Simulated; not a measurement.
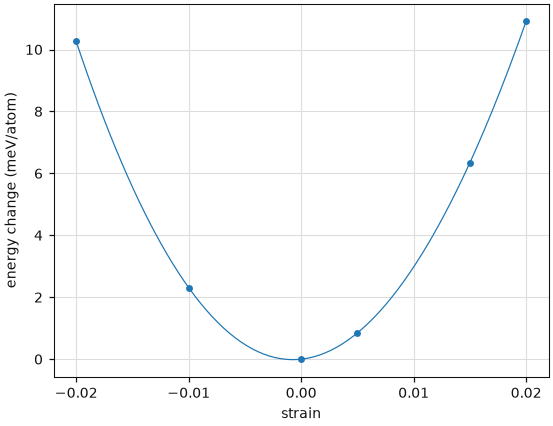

The plot gives the computed energy change against strain.

How it was computed, with an electronic-structure code: homogeneous strain of a crystal along one Voigt pattern with engineering shear, fractional coordinates fixed, by plane-wave density functional theory with PAW datasets, free energies less that of the undisturbed cell, pressure positive in compression; scalar-relativistic. Level: r2SCAN, no spin polarisation.

For which of these solids was it computed?
A. BN, R3m (No. 160), 9.1 Å³/atom, strain pattern [0, 1, 0, 0, 0, 0]
B. PbS, Fm-3m (No. 225), 26.1 Å³/atom, strain pattern [1, 1, 0, 0, 0, 0]
C. Sc, I4/mmm (No. 139), 25.3 Å³/atom, strain pattern [1, 0, 0, 0, 0, 0]

A, BN: energy change from 0.00 meV/atom to 10.92 meV/atom. The others give: PbS, energy change from −1.74 meV/atom to 69.34 meV/atom; Sc, energy change from −1.97 meV/atom to 3.74 meV/atom.

For BN, limits of the calculation: reference crystal is not relaxed.

For PbS, limits of the calculation: reference crystal is not relaxed.

For Sc, limits of the calculation: reference crystal is not relaxed.

Run times: 21 of the runs behind this (r2SCAN single point) took 5.2 to 37 s of wall time each (median 13 s), on one thread of Arm Neoverse V1 (where recorded). Some hosts were shared, and the program was a development build.
